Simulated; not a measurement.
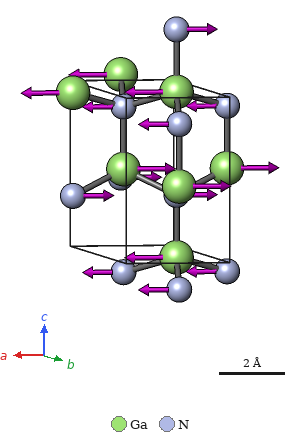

Phonons of solid GaN, space group P6₃mc (No. 186), at the zone centre. The optical levels lie at 136 (×2), 319, 501, 524 (×2), 532 (×2), 656 cm⁻¹. One mode is drawn. The purple arrows give the relative displacements of the atoms. Style: ball-and-stick. Shown: the cell of the calculation, from a free direction.

The calculation used DFT PBE, scalar-relativistic, plane waves, PAW. (plane-wave cutoff 420 eV; k-point mesh 12 × 12 × 6; occupations fixed; no spin polarisation)

Frequencies are those without the non-analytic (LO–TO) term.

To which level does it belong?

The level at 136 cm⁻¹. This is the E₂ mode (doubly degenerate; one member of the set is drawn), the lowest optical level, Raman-active by symmetry. All motion is along a; atoms of one kind move against one another, with no net shift of any sublattice; it mainly bends the Ga–N bonds; the kinetic energy is shared as Ga 89 %, N 11 %.

Timing: the PBE phonon run behind this took 17 min of wall time on one thread of Intel Xeon Platinum 8259CL (Skylake/Cascade Lake), with a peak memory of 1.5 GiB. The host was shared with other jobs. The program was a development build.
